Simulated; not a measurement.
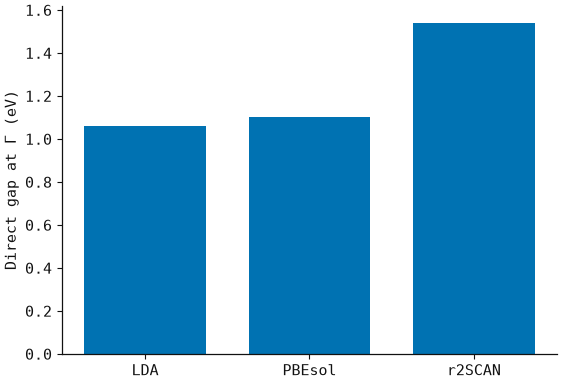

Direct gap at Γ, by several methods on one cell of ZrS₃, space group P2_1/m (No. 11), 8 atoms in the cell, volume scaled by a factor 0.94; a = 5.07 Å, b = 3.58 Å, c = 9.01 Å, α = 90.00°, β = 97.42°, γ = 90.00°. All runs are without spin-orbit coupling and carry no moments. The smallest gap is indirect or lies off these points.

How do the methods rank at Γ?

From low to high: LDA 1.06, PBEsol 1.10, r2SCAN 1.54 eV.

| method | program | Γ (eV) |
| --- | --- | --- |
| LDA | unnamed code | 1.06 |
| PBEsol | unnamed code | 1.10 |
| r2SCAN | unnamed code | 1.54 |

Settings. LDA: built-in PAW, 5×7×3 k mesh, 420 eV cutoff, Fermi-Dirac smearing of 0.05 eV. PBEsol: built-in PAW, 5×7×3 k mesh, 420 eV cutoff, Fermi-Dirac smearing of 0.05 eV. r2SCAN: built-in PAW, 5×7×3 k mesh, 500 eV cutoff, Fermi-Dirac smearing of 0.05 eV.

Forces of over 1 eV/Å show positions far from the minimum, so gaps and moduli don't describe the material at rest. The PAW data sets were made with another functional. LDA, GGA and most meta-GGA functionals understate gaps. The cell comes from a database of computed structures, and whether it is the stable form of this composition wasn't checked. PBEsol: this functional lacks dispersion, which binds the layers, so the pressure across them comes out too large. Over all k points computed the smallest gap is 0.93 eV in LDA, 0.97 eV in PBEsol and 1.43 eV in r2SCAN, and a mesh with an odd division can miss a smaller one.

Wall-clock times with 8 atoms in the input: PBEsol single point, 2.3 s on 4 threads of Intel Xeon 6975P-C (Granite Rapids); LDA single point, 4 s on 4 threads of Intel Xeon Platinum 8488C (Sapphire Rapids); r2SCAN single point, 7.6 s on 4 threads of Arm Neoverse V1. This isn't a like-for-like benchmark. The hosts were shared with other jobs. The program was a development build.
